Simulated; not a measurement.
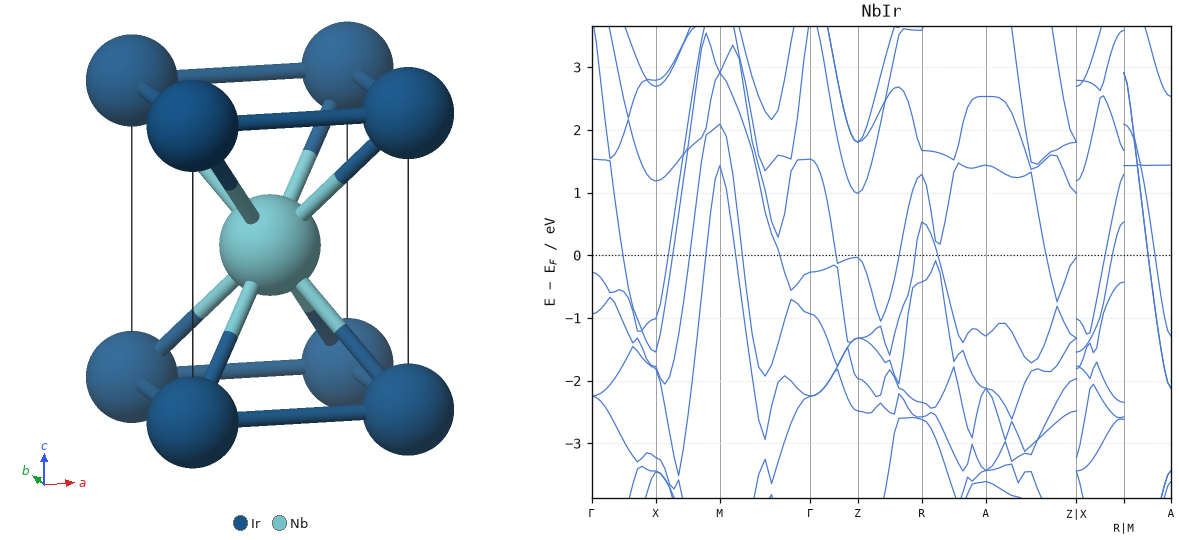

What does this figure show?

Band structure of NbIr, space group P4/mmm, 2 atoms in the cell (a = 2.850 Å, c = 3.861 Å (tetragonal axes)), beside the structure. Level of theory: PBE, built-in PAW, no spin polarisation, no spin-orbit coupling, 9×9×7 k mesh, 420 eV cutoff, Fermi-Dirac smearing of 0.05 eV. Energies are counted from the Fermi level.

A metal: bands cross the Fermi level along this path. At A the nearest levels lie 1.29 eV below and 1.44 eV above the Fermi level.

Spin-orbit coupling is left out, which matters for Ir. The cell is at 6 GPa in this functional. Bands are joined in order of energy, so crossings between the computed points show as kinks or gaps.

Run time: the PBE band structure behind this (2 atoms in its input) needed 2.1 s of wall time on 2 threads of Arm Neoverse V1, with a peak memory of 0.31 GiB. The host was shared, so the time is rough. The program was a development build.
